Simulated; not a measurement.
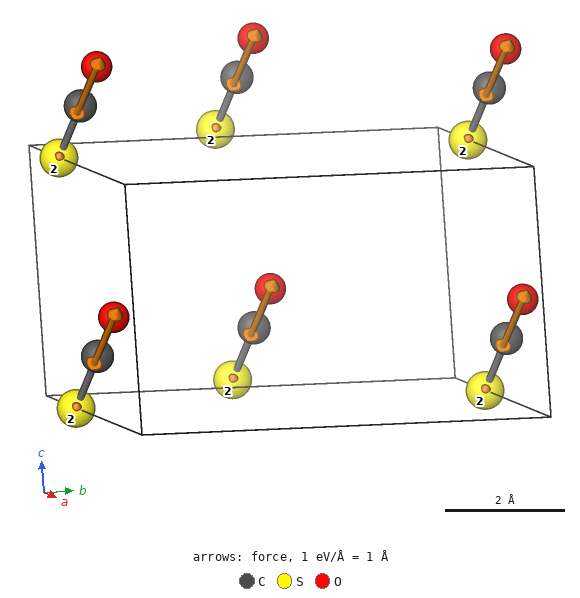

Starting geometry of a crystal of CSO (set up in Cm) (coarse preliminary run) with the computed forces as orange arrows. The picture is a ball-and-stick view of the conventional cell (2 times the calculation's cell), repeated 1 × 1 × 2 with one cell outlined, seen slightly off an axis. Lengths and directions refer to the drawn axes.

Level of theory: DFT r2SCAN, scalar-relativistic, plane waves, PAW. (plane-wave cutoff 500 eV; k-point mesh 6 × 6 × 6; occupations gaussian; smearing width 0.1 eV; no spin polarisation; cell and atoms relaxed; force threshold 0.05 eV/Å; at most 80 steps)

Question: What follows when this structure is relaxed?

Answer: It isn't relaxed: the largest force vector, on the O atom, is 1.65 eV/Å. The final displacements have little in common with the starting forces (cosine between the two patterns 0.20). The largest move relative to the cell is that of the S atom, 0.054 Å along [2 0 −3]. Largest moves by element: S 0.054 Å, O 0.052 Å, C 0.007 Å. The volume changes by −13.9 %, with a 5.201 → 5.306 Å (+2.0 %), b 7.256 → 6.350 Å (−12.5 %), c 4.245 → 4.094 Å (−3.5 %), β 102.7° → 102.8°. Some distances before and after: C–O 1.177 → 1.159 Å. The space group stays Cm (No. 8). After 6 accepted moves (7 points after the start) the energy has fallen by 36.5 meV per cell of the calculation. Largest force component: 1.3 eV/Å at the start, 0.021 eV/Å at the end. Pressure: −1.66 GPa at the start and 0.02 GPa at the end. At 1 point the geometry stayed and the basis and grid were re-selected for the new cell (energy shift of 2.5 meV per cell of the calculation at most each time). The run took 2.8 min on 1 thread of Arm Neoverse V1 (shared host), peak memory 0.57 GiB.
